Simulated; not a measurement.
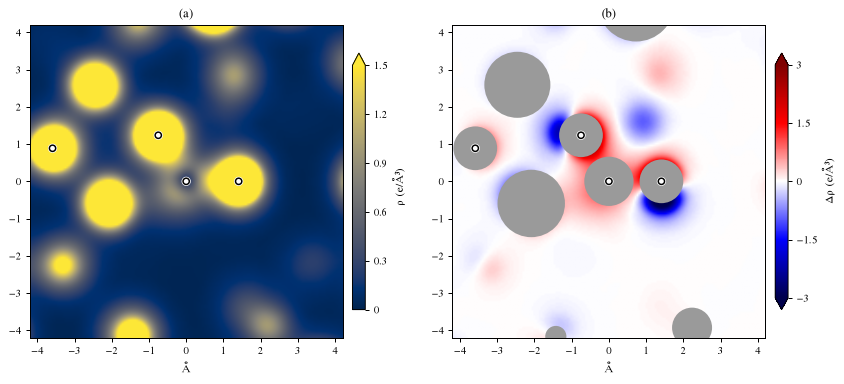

A point defect in ZrO2, in a 48-site supercell (relaxed): (a) valence pseudo-density and (b) its difference from the perfect crystal, on a plane through the defect site (centre) and two of its neighbours; periodic copies of the defect may show near the edges. Circles mark nuclei; grey discs cover the cores in (b).

Host space group P4_2/mnm; k mesh 2×2×1, Gaussian smearing of 0.05 eV; spin-polarised. The host cell comes from a database of computed structures, not from a measurement. Periodic copies of the defect are only 7.6 Å apart, so its states may overlap. The defect started at one place with small seeded moments; other sites and spin states weren't tried.

The calculation used an electronic-structure code, DFT PBE, scalar-relativistic, plane waves, PAW.

### Which defect is it: a zirconium vacancy, an oxygen vacancy or interstitial B?

Interstitial B: the cell holds an extra atom off the host sites. Counted by group (filled d shells left out), the cell holds 3 valence electrons more than the perfect one, and no moment. The electron count is odd, yet no moment remains: both spins share partly filled bands (by smearing, or filled at some k-points only), which isn't shown to be the ground state.

Run times: 3.3 min (neutral defect) and 9.8 s (perfect supercell), on 4 threads of Intel(R) Xeon(R) Platinum 8259CL CPU @ 2.50GHz (Skylake/Cascade Lake), with other jobs on the host.
